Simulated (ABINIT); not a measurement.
**Run report: TiPt3, geometry relaxation (part 1 of 2)**

System: TiPt3 (Pm-3m, 4 atoms in the cell).
Method: Kohn-Sham DFT of a periodic cell, LDA, HGH LDA, no spin polarisation (ABINIT 10.8.3).

The structure derives from an entry of the Crystallography Open Database.

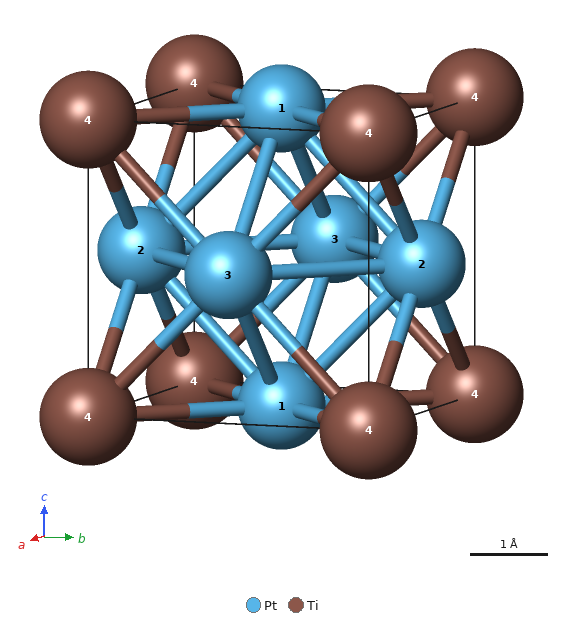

Fig. 1: The starting structure (ball-and-stick view of the cell of the calculation, seen slightly off an axis; atoms are numbered from 1 in the order of the input). An atom can appear more than once, as a periodic image. Near neighbours in the periodic cell (some may lie outside the picture): Pt has 8 Pt at 2.76 Å and 4 Ti at 2.76 Å; Ti has 12 Pt at 2.76 Å.

Summary

- outcome: converged
- space group (tolerance 0.01 Å): Pm-3m (221)
- electrons treated: 34
- free energy: −2248.7095 eV
- Fermi energy: 2.559 eV
- gap on the k-point mesh: none (metallic)
- pressure: 0.00 GPa
- final volume: 59.31 Å³
- largest force (length of the vector) at the end: under 0.001 eV/Å
- final cell: a = 3.900 Å, b = 3.900 Å, c = 3.900 Å, α = 90.00°, β = 90.00°, γ = 90.00°
- hardware: 1 thread of Arm Neoverse V1, 24 GiB of memory available, shared host
- wall time: 5 min
- peak memory: 0.1 GiB

Remarks

Spin–orbit coupling is left out, which matters for Pt.

Input
```
# Pseudopotentials
pp_dirpath "./"
pseudos "Pt.hgh, Ti.hgh"

# Structure
acell 3.897 3.897 3.897 Angstrom
rprim
     1.0000000000     0.0000000000     0.0000000000
     0.0000000000     1.0000000000     0.0000000000
     0.0000000000     0.0000000000     1.0000000000
ntypat 2
znucl 78 22
natom 4
typat 1 1 1 2
chkprim 0
chksymtnons 0
tolsym 1.0e-6
xred
            1/2            1/2            0.0
            1/2            0.0            1/2
            0.0            1/2            1/2
            0.0            0.0            0.0

# Plane-wave basis
ecut 38.0
ecutsm 0.5

# k points
kptopt 1
ngkpt 5 5 5
nshiftk 1
shiftk 0.0 0.0 0.0

# Exchange and correlation
ixc 7

# Bands and occupations
nband 21
occopt 3
tsmear 0.05 eV

# SCF cycle
nstep 80
tolvrs 1.0e-12

# Output
iomode 3
prteig 0
prtebands 0
prtwf 0
prtden 0

# Relaxation
ionmov 2
optcell 2
ntime 50
tolmxf 2.0e-5
dilatmx 1.08
```

Launched with:
```bash
abinit run.abi > log 2>&1
```

Log
```
.Version 10.8.3 of ABINIT
 Symmetries : space group Pm -3 m (#221); Bravais cP (primitive cubic)
================================================================================
 Values of the parameters that define the memory need of the present run
     intxc =       0    ionmov =       2      iscf =       7    lmnmax =       6
     lnmax =       6     mgfft =      48  mpssoang =       3    mqgrid =    3001
     natom =       4  nloc_mem =       1    nspden =       1   nspinor =       1
    nsppol =       1      nsym =      48    n1xccc =       0    ntypat =       2
    occopt =       3   xclevel =       1
       mpw =        5682          nfft =      110592          nkpt =          10
================================================================================
================================================================================

--------------------------------------------------------------------------------
------------- Echo of variables that govern the present computation ------------
--------------------------------------------------------------------------------
 -outvars: echo values of preprocessed input variables --------
            acell      7.3642627127E+00  7.3642627127E+00  7.3642627127E+00 Bohr
              amu      1.95080000E+02  4.78800000E+01
          chkprim           0
      chksymtnons           0
          dilatmx      1.08000000E+00
             ecut      3.80000000E+01 Hartree
           ecutsm      5.00000000E-01 Hartree
           ionmov           2
              ixc           7
         kptrlatt        5    0    0      0    5    0      0    0    5
          kptrlen      3.68213136E+01
            natom           4
            nband          21
            ngfft          48      48      48
             nkpt          10
            nstep          80
             nsym          48
            ntime          50
           ntypat           2
           occopt           3
          optcell           2
           prtden           0
        prtebands           0
           prteig           0
            prtwf           0
          spgroup         221
           tolmxf      2.00000000E-05
           tolsym      1.00000000E-06
           tolvrs      1.00000000E-12
           tsmear      1.83746611E-03 Hartree
            typat      1  1  1  2
           xangst      1.9485000000E+00  1.9485000000E+00  0.0000000000E+00
                       1.9485000000E+00  0.0000000000E+00  1.9485000000E+00
                       0.0000000000E+00  1.9485000000E+00  1.9485000000E+00
                       0.0000000000E+00  0.0000000000E+00  0.0000000000E+00
            xcart      3.6821313563E+00  3.6821313563E+00  0.0000000000E+00
                       3.6821313563E+00  0.0000000000E+00  3.6821313563E+00
                       0.0000000000E+00  3.6821313563E+00  3.6821313563E+00
                       0.0000000000E+00  0.0000000000E+00  0.0000000000E+00
             xred      5.0000000000E-01  5.0000000000E-01  0.0000000000E+00
                       5.0000000000E-01  0.0000000000E+00  5.0000000000E-01
                       0.0000000000E+00  5.0000000000E-01  5.0000000000E-01
                       0.0000000000E+00  0.0000000000E+00  0.0000000000E+00
            znucl       78.00000   22.00000

================================================================================

 chkinp: Checking input parameters for consistency.

================================================================================
== DATASET  1 ==================================================================

--- !DatasetInfo
iteration_state: {dtset: 1, }
dimensions: {natom: 4, nkpt: 10, mband: 21, nsppol: 1, nspinor: 1, nspden: 1, mpw: 5682, }
cutoff_energies: {ecut:  38.0, pawecutdg:  -1.0, }
electrons: {nelect:   3.40000000E+01, charge:   0.00000000E+00, occopt:   3.00000000E+00, tsmear:   1.83746611E-03, }
meta: {optdriver: 0, ionmov: 2, optcell: 2, iscf: 7, paral_kgb: 0, }
...

 Exchange-correlation functional for the present dataset will be:
  LDA: Perdew-Wang 92 LSD fit to Ceperley-Alder data - ixc=7
  J.P.Perdew and Y.Wang, PRB 45, 13244 (1992)

 Real(R)+Recip(G) space primitive vectors, cartesian coordinates (Bohr,Bohr^-1):
 R(1)=  7.3642627  0.0000000  0.0000000  G(1)=  0.1357909  0.0000000  0.0000000
 R(2)=  0.0000000  7.3642627  0.0000000  G(2)=  0.0000000  0.1357909  0.0000000
 R(3)=  0.0000000  0.0000000  7.3642627  G(3)=  0.0000000  0.0000000  0.1357909
 Unit cell volume ucvol=  3.9938139E+02 bohr^3
 Angles (23,13,12)=  9.00000000E+01  9.00000000E+01  9.00000000E+01 degrees

 getcut: wavevector=  0.0000  0.0000  0.0000  ngfft=  48  48  48
         ecut(hartree)=     44.323   => boxcut(ratio)=   2.17486

--- Pseudopotential description ------------------------------------------------
- pspini: atom type   1  psp file is ./Pt.hgh
  78.00000  10.00000     10605                znucl, zion, pspdat
    3    1    2    0      2001   0.00000      pspcod,pspxc,lmax,lloc,mmax,r2well

 pspatm : COMMENT -
  the projectors are not normalized,
  so that the KB energies are not consistent with
  definition in PRB44, 8503 (1991).
  However, this does not influence the results obtained hereafter.

- pspini: atom type   2  psp file is ./Ti.hgh
  22.00000   4.00000     10605                znucl, zion, pspdat
    3    1    2    0      2001   0.00000      pspcod,pspxc,lmax,lloc,mmax,r2well

 pspatm : COMMENT -
  the projectors are not normalized,
  so that the KB energies are not consistent with
  definition in PRB44, 8503 (1991).
  However, this does not influence the results obtained hereafter.

   7.01567162E+03                                ecore*ucvol(ha*bohr**3)
--------------------------------------------------------------------------------

================================================================================

=== [ionmov= 2] Broyden-Fletcher-Goldfarb-Shanno method (forces)
================================================================================

--- Iteration: ( 1/50) Internal Cycle: (1/1)
--------------------------------------------------------------------------------

---SELF-CONSISTENT-FIELD CONVERGENCE--------------------------------------------

--- !BeginCycle
iteration_state: {dtset: 1, itime: 1, icycle: 1, }
solver: {iscf: 7, nstep: 80, nline: 4, wfoptalg: 0, }
tolerances: {tolvrs: 1.00E-12, }
...

     iter   Etot(hartree)      deltaE(h)  residm     vres2
 ETOT  1  -80.811459025444    -8.081E+01 4.865E-01 9.040E+03
 ETOT  2  -74.024620250093     6.787E+00 7.193E-02 6.492E+04
 ETOT  3  -82.365119895592    -8.340E+00 5.936E-02 2.482E+03
 ETOT  4  -82.408719685056    -4.360E-02 1.647E-02 1.860E+03
 ETOT  5  -82.607902253551    -1.992E-01 4.440E-03 1.836E+02
 ETOT  6  -82.618563847767    -1.066E-02 3.674E-03 1.202E+02
 ETOT  7  -82.636385601599    -1.782E-02 1.868E-03 1.645E+01
 ETOT  8  -82.638181613494    -1.796E-03 6.003E-04 2.154E+00
 ETOT  9  -82.637758475276     4.231E-04 5.480E-04 5.898E+00
 ETOT 10  -82.638533111702    -7.746E-04 5.378E-04 7.123E-03
 ETOT 11  -82.638538699405    -5.588E-06 5.457E-04 1.571E-03
 ETOT 12  -82.638540590463    -1.891E-06 6.943E-04 2.085E-04
 ETOT 13  -82.638541334146    -7.437E-07 7.147E-04 2.290E-04
 ETOT 14  -82.638541738917    -4.048E-07 9.580E-04 4.670E-05
 ETOT 15  -82.638541952458    -2.135E-07 8.323E-04 1.114E-06
 ETOT 16  -82.638542070413    -1.180E-07 9.672E-04 1.196E-05
 ETOT 17  -82.638542143088    -7.267E-08 8.069E-04 1.301E-07
 ETOT 18  -82.638542186606    -4.352E-08 6.167E-04 1.775E-07
 ETOT 19  -82.638542213666    -2.706E-08 6.595E-04 1.389E-07
 ETOT 20  -82.638542230741    -1.708E-08 6.912E-04 1.085E-07
 ETOT 21  -82.638542241582    -1.084E-08 4.701E-04 3.006E-07
 ETOT 22  -82.638542248516    -6.934E-09 4.534E-04 7.607E-07
 ETOT 23  -82.638542252979    -4.463E-09 2.995E-04 1.196E-06
 ETOT 24  -82.638542255926    -2.947E-09 2.785E-04 1.221E-06
 ETOT 25  -82.638542257853    -1.926E-09 1.831E-04 1.189E-06
 ETOT 26  -82.638542259234    -1.382E-09 1.666E-04 2.811E-07
 ETOT 27  -82.638542260073    -8.388E-10 1.097E-04 2.637E-07
 ETOT 28  -82.638542260075    -1.933E-12 9.858E-05 5.098E-06
 ETOT 29  -82.638542260430    -3.554E-10 6.498E-05 5.237E-06
 ETOT 30  -82.638542260928    -4.973E-10 5.792E-05 3.022E-06
 ETOT 31  -82.638542261395    -4.677E-10 3.816E-05 4.113E-07
 ETOT 32  -82.638542261368     2.697E-11 4.322E-05 1.506E-06
 ETOT 33  -82.638542261627    -2.590E-10 2.229E-05 1.218E-08
 ETOT 34  -82.638542261681    -5.360E-11 3.966E-05 1.210E-09
 ETOT 35  -82.638542261715    -3.440E-11 1.297E-05 1.280E-09
 ETOT 36  -82.638542261738    -2.235E-11 3.624E-05 1.094E-09
 ETOT 37  -82.638542261754    -1.594E-11 9.876E-06 1.757E-11
 ETOT 38  -82.638542261764    -1.063E-11 3.300E-05 1.156E-10
 ETOT 39  -82.638542261773    -8.640E-12 8.915E-06 1.849E-11
 ETOT 40  -82.638542261777    -3.894E-12 2.993E-05 1.624E-12
 ETOT 41  -82.638542261780    -2.956E-12 8.025E-06 4.394E-12
 ETOT 42  -82.638542261782    -2.643E-12 2.707E-05 2.500E-13

 At SCF step   42       vres2   =  2.50E-13 < tolvrs=  1.00E-12 =>converged.

 Cartesian components of stress tensor (hartree/bohr^3)
  sigma(1 1)= -1.89477863E-05  sigma(3 2)=  0.00000000E+00
  sigma(2 2)= -1.89477863E-05  sigma(3 1)=  0.00000000E+00
  sigma(3 3)= -1.89477863E-05  sigma(2 1)=  0.00000000E+00

--- !ResultsGS
iteration_state: {dtset: 1, itime: 1, icycle: 1, }
comment   : Summary of ground state results
lattice_vectors:
- [  7.3642627,   0.0000000,   0.0000000, ]
- [  0.0000000,   7.3642627,   0.0000000, ]
- [  0.0000000,   0.0000000,   7.3642627, ]
lattice_lengths: [   7.36426,    7.36426,    7.36426, ]
lattice_angles: [ 90.000,  90.000,  90.000, ] # degrees, (23, 13, 12)
lattice_volume:   3.9938139E+02
convergence: {deltae: -2.643E-12, res2:  2.500E-13, residm:  2.707E-05, diffor: null, }
etotal    :  -8.26385423E+01
entropy   :   0.00000000E+00
fermie    :   9.47520674E-02
cartesian_stress_tensor: # hartree/bohr^3
- [ -1.89477863E-05,   0.00000000E+00,   0.00000000E+00, ]
- [  0.00000000E+00,  -1.89477863E-05,   0.00000000E+00, ]
- [  0.00000000E+00,   0.00000000E+00,  -1.89477863E-05, ]
pressure_GPa:   5.5746E-01
xred      :
- [  5.0000E-01,   5.0000E-01,   0.0000E+00, Pt]
- [  5.0000E-01,   0.0000E+00,   5.0000E-01, Pt]
- [  0.0000E+00,   5.0000E-01,   5.0000E-01, Pt]
- [  0.0000E+00,   0.0000E+00,   0.0000E+00, Ti]
cartesian_forces: # hartree/bohr
- [ -0.00000000E+00,  -0.00000000E+00,  -0.00000000E+00, ]
- [ -0.00000000E+00,  -0.00000000E+00,  -0.00000000E+00, ]
- [ -0.00000000E+00,  -0.00000000E+00,  -0.00000000E+00, ]
- [ -0.00000000E+00,  -0.00000000E+00,  -0.00000000E+00, ]
force_length_stats: {min:   0.00000000E+00, max:   0.00000000E+00, mean:   0.00000000E+00, }
...

 Integrated electronic density in atomic spheres:
 ------------------------------------------------
 Atom  Sphere_radius  Integrated_density
    1        2.00000          6.61930736
    2        2.00000          6.61930736
    3        2.00000          6.61930736
    4        2.00000          1.70624395

---OUTPUT-----------------------------------------------------------------------

 Cartesian coordinates (xcart) [bohr]
  3.68213135633131E+00  3.68213135633131E+00  0.00000000000000E+00
  3.68213135633131E+00  0.00000000000000E+00  3.68213135633131E+00
  0.00000000000000E+00  3.68213135633131E+00  3.68213135633131E+00
  0.00000000000000E+00  0.00000000000000E+00  0.00000000000000E+00
 Reduced coordinates (xred)
  5.00000000000000E-01  5.00000000000000E-01  0.00000000000000E+00
  5.00000000000000E-01  0.00000000000000E+00  5.00000000000000E-01
  0.00000000000000E+00  5.00000000000000E-01  5.00000000000000E-01
  0.00000000000000E+00  0.00000000000000E+00  0.00000000000000E+00
 Cartesian forces (fcart) [Ha/bohr]; max,rms= 0.00000E+00 0.00000E+00 (free atoms)
 -0.00000000000000E+00 -0.00000000000000E+00 -0.00000000000000E+00
 -0.00000000000000E+00 -0.00000000000000E+00 -0.00000000000000E+00
 -0.00000000000000E+00 -0.00000000000000E+00 -0.00000000000000E+00
 -0.00000000000000E+00 -0.00000000000000E+00 -0.00000000000000E+00
 Gradient of E wrt nuclear positions in reduced coordinates (gred)
  0.00000000000000E+00  0.00000000000000E+00  0.00000000000000E+00
  0.00000000000000E+00  0.00000000000000E+00  0.00000000000000E+00
  0.00000000000000E+00  0.00000000000000E+00  0.00000000000000E+00
  0.00000000000000E+00  0.00000000000000E+00  0.00000000000000E+00
 Scale of Primitive Cell (acell) [bohr]
  7.36426271266263E+00  7.36426271266263E+00  7.36426271266263E+00
 Real space primitive translations (rprimd) [bohr]
  7.36426271266263E+00  0.00000000000000E+00  0.00000000000000E+00
  0.00000000000000E+00  7.36426271266263E+00  0.00000000000000E+00
  0.00000000000000E+00  0.00000000000000E+00  7.36426271266263E+00
 Unitary Cell Volume (ucvol) [Bohr^3]=  3.99381385606486E+02
 Angles (23,13,12)= [degrees]
  9.00000000000000E+01  9.00000000000000E+01  9.00000000000000E+01
 Lengths [Bohr]
  7.36426271266263E+00  7.36426271266263E+00  7.36426271266263E+00
 Stress tensor in cartesian coordinates (strten) [Ha/bohr^3]
 -1.89477862505075E-05  0.00000000000000E+00  0.00000000000000E+00
  0.00000000000000E+00 -1.89477862504450E-05  0.00000000000000E+00
  0.00000000000000E+00  0.00000000000000E+00 -1.89477862504867E-05
 Total energy (etotal) [Ha]= -8.26385422617823E+01

--- Iteration: ( 2/50) Internal Cycle: (1/1)
--------------------------------------------------------------------------------

---SELF-CONSISTENT-FIELD CONVERGENCE--------------------------------------------

--- !BeginCycle
iteration_state: {dtset: 1, itime: 2, icycle: 1, }
solver: {iscf: 7, nstep: 80, nline: 4, wfoptalg: 0, }
tolerances: {tolvrs: 1.00E-12, }
...
```
